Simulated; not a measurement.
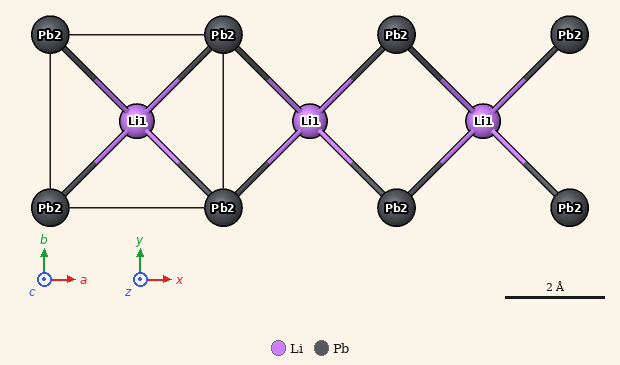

Energy scan for a crystal of LiPb (Pm-3m), in which the cell is strained equally along x and y, with the atoms kept at their fractional coordinates. x, y and z are the Cartesian axes of the input. The picture shows the reference cell. A ball-and-stick model of the cell of the calculation, repeated 3 × 1 × 1 with one cell outlined, seen along the c axis.

Theory: DFT PBE, scalar-relativistic, plane waves, PAW. Set-up: plane-wave cutoff 420 eV; k-point mesh 14 × 14 × 14; occupations gaussian; smearing width 0.15 eV; no spin polarisation. Energies (free energies at the smearing named) are counted from the cell as listed in its source, which wasn't relaxed.

```xyz
2
Lattice="3.5220 0.0000 0.0000 0.0000 3.5220 0.0000 0.0000 0.0000 3.5220" Properties=species:S:1:pos:R:3 pbc="T T T"
Li    1.7610    1.7610    1.7610
Pb    0.0000    0.0000    0.0000
```

> What energies does the calculation give (the strain: −0.020, −0.010, 0.000, 0.005, 0.015)?

```
strain  ΔE (meV/atom)
−0.020           13.3
−0.010            5.4
 0.000            0.0
 0.005           −1.8
 0.015           −3.6
```

Of the computed points the lowest is at the strain 0.015, −3.6 meV/atom. The energy is still falling at the end of the range, so the minimum along this coordinate lies there or beyond. At the ends of the scan the energy is 13.3 meV/atom (−0.02) and −3.6 meV/atom (0.015). The unrelaxed reference is under a pressure of 1.5 GPa, which tilts the curve. The distortion takes the space group from Pm-3m to P4/mmm. At the strain −0.02 the cell of the drawing goes a 3.522 → 3.452 Å, b 3.522 → 3.452 Å.

Cost: 5 of the runs behind this (PBE single point; inputs of 2 atoms) took 2.7 to 6.5 s of wall time each (median 6.3 s), on one thread (processor not recorded). The program was a development build.
